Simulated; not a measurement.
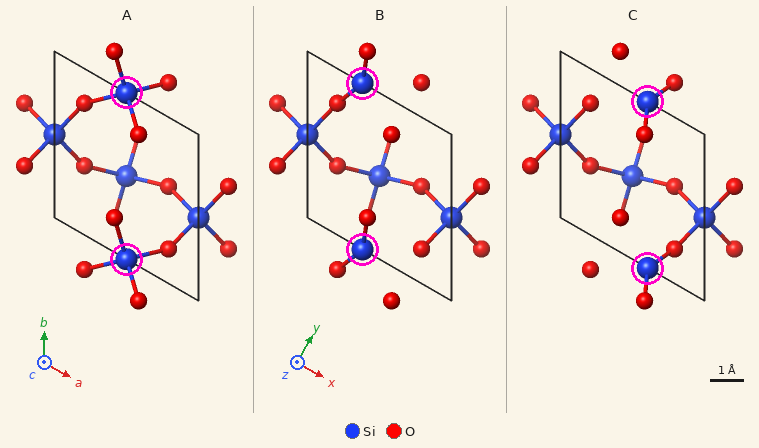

Energy scan for a crystal of SiO$_{2}$ (P6_222), in which a Si atom (one in each cell of 9 atoms) is moved along Cartesian [1 0 0], all else fixed. Style: ball-and-stick. Shown: the cell of the calculation, along the c axis. The ringed atoms are those of the scanned coordinate.

All numbers below come from DFT PBE, scalar-relativistic, plane waves, PAW. Set-up: plane-wave cutoff 420 eV; k-point mesh 6 × 6 × 4; occupations gaussian; smearing width 0.05 eV; no spin polarisation. Energies (free energies at the smearing named) are counted from the relaxed crystal.

Order these geometries by energy, lowest first.

Lowest first: A (the displacement 0.00 Å, 0.00 eV/cell), C (the displacement 0.54 Å, 5.35 eV/cell), B (the displacement −0.60 Å, 6.36 eV/cell). Over the whole scan: of the computed points the lowest is at the displacement 0.00 Å, 0.00 eV/cell. A fit over the points gives a curvature at zero of about 41 eV/Å². The well is symmetric. At the highest point the shortest interatomic distance is 1.36 Å, against 1.62 Å in the reference. The distortion takes the space group from P6_222 to C2.

Run times: 10 of the runs behind this (PBE single point; inputs of 9 atoms) needed 5.2 to 14 s of wall time each (median 9.3 s), on 2 threads of Arm Neoverse V1. Launch command: `dft run input.yaml --threads 2 --pin off --max-ram 5120MiB --backend cpu --events-out ev --progress --plain --runs-dir out`. The hosts were shared, and the program was a development build.
